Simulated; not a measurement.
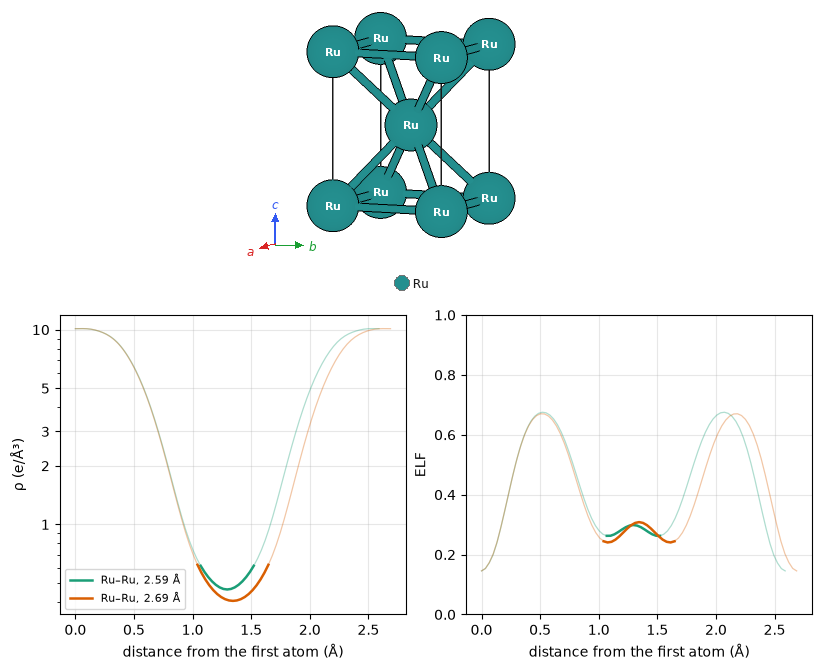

Figure. Ru. Valence pseudo-density and electron localisation function along straight lines between neighbouring atoms. Thin, pale parts lie inside the atomic spheres. The structure is drawn too.

Space group I4/mmm; computed pressure about 32 GPa in this cell; computed without spin polarisation.

The calculation used an electronic-structure code, DFT PBE, scalar-relativistic, plane waves, PAW.

The density is the valence pseudo-density of a PAW calculation; it isn't the true density close to the nuclei.

Compare the contacts.

Answer. Ru–Ru (2.59 Å): ρ is about 0.46 e/Å³ halfway; the ELF is about 0.30 at the midpoint: no localised pair shows between them.
Ru–Ru (2.69 Å): the density is about 0.4 e/Å³ at the midpoint; the ELF is about 0.30 at the midpoint.

Cost: the PBE single point behind this took 5.2 s (wall time) on one thread of Intel Xeon 6975P-C (Granite Rapids). The host was shared, so the time is rough. The program was a development build.
